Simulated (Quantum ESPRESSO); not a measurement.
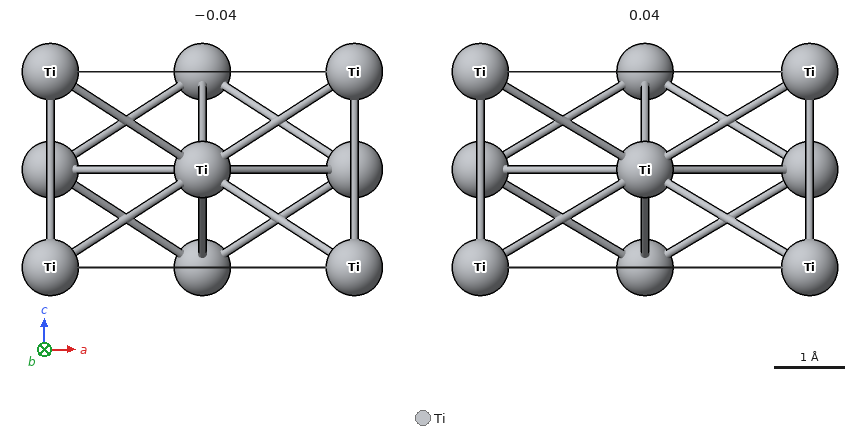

A crystal of Ti (set up in Cmmm), held at several strains, with the atoms relaxed (per unit of the tabulated number the cell is strained by 1.0 along a). The picture shows the first and the last member. Style: ball-and-stick. Shown: the conventional cell (2 times the calculation's cell), along the b axis. Lengths and directions refer to the drawn axes.

Computed with Quantum ESPRESSO 7.5: PBEsol, GBRV 1.5 PBEsol. Set-up: plane-wave cutoff 612.3 eV; k-point mesh 6 × 6 × 8; occupations fermi-dirac; smearing width 0.05 eV; no spin polarisation.

```json
{"strain": "−0.04", "energy (meV/atom)": "1.14"}
{"strain": "−0.02", "energy (meV/atom)": "?"}
{"strain": "−0.01", "energy (meV/atom)": "−2.82"}
{"strain": "0", "energy (meV/atom)": "0.00"}
{"strain": "0.01", "energy (meV/atom)": "4.80"}
{"strain": "0.02", "energy (meV/atom)": "11.54"}
{"strain": "0.04", "energy (meV/atom)": "30.50"}
```

> Estimate the missing row from the others, and compare with the calculation.

A parabola through three neighbouring rows (−0.04, −0.01, 0) gives, with Lagrange weights, (0.1667)(1.14) + (1.3333)(−2.82) + (−0.5000)(0.00) = −3.57 meV/atom. The calculation gives −3.61 meV/atom. The estimate is 0.04 meV/atom too high. The lowest tabulated energy lies at −0.02, so the unstrained cell isn't a minimum along this strain at this level. From the first member to the last: Ti–Ti 2.555 → 2.717 Å, Ti–Ti 2.924 → 3.062 Å, Ti–Ti 2.644 → 2.636 Å.

The whole series:

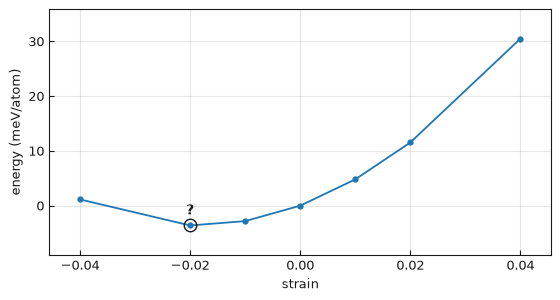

Whether another phase lies lower wasn't checked.

Cost: 7 timed runs behind this (PBEsol relaxation; inputs of 3 atoms) needed 21 s to 2.2 min of wall time each (median 41 s), on 2 MPI ranks of Arm Neoverse V1. Launch command: `OMP_NUM_THREADS=1 mpirun -n 2 pw.x -nk 2 -in pw.in > pw.out`. The hosts were shared with other jobs, which can slow a run.
